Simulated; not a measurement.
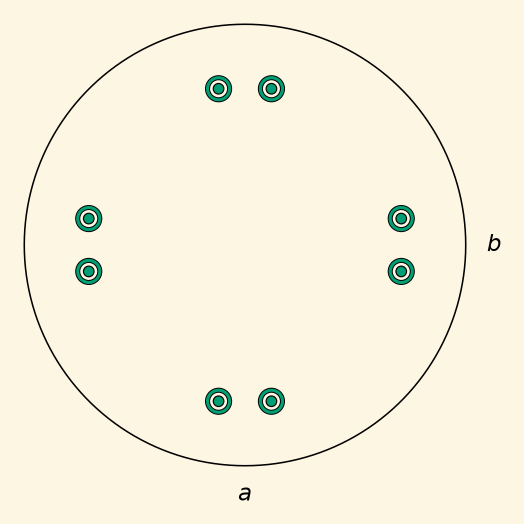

Stereographic projection: filled dots lie in the upper hemisphere, open rings in the lower. The c axis points at the viewer. The poles are all faces of one general form. Computed from the symmetry operations of a computed or model structure of composition Al2Ru.

Q: Identify the point group and its elements.

A: 4/mmm (D4h), order 16, tetragonal system: one fourfold axis, four twofold axes, five mirror planes, an inversion centre.

Q: Can such a crystal be piezoelectric, pyroelectric or chiral?

A: It is centrosymmetric, so neither piezoelectric nor pyroelectric; it is not chiral.

Cost: the calculation behind this (3 atoms in its input) needed 72 s (wall time) on one thread (processor not recorded). The program was a development build.
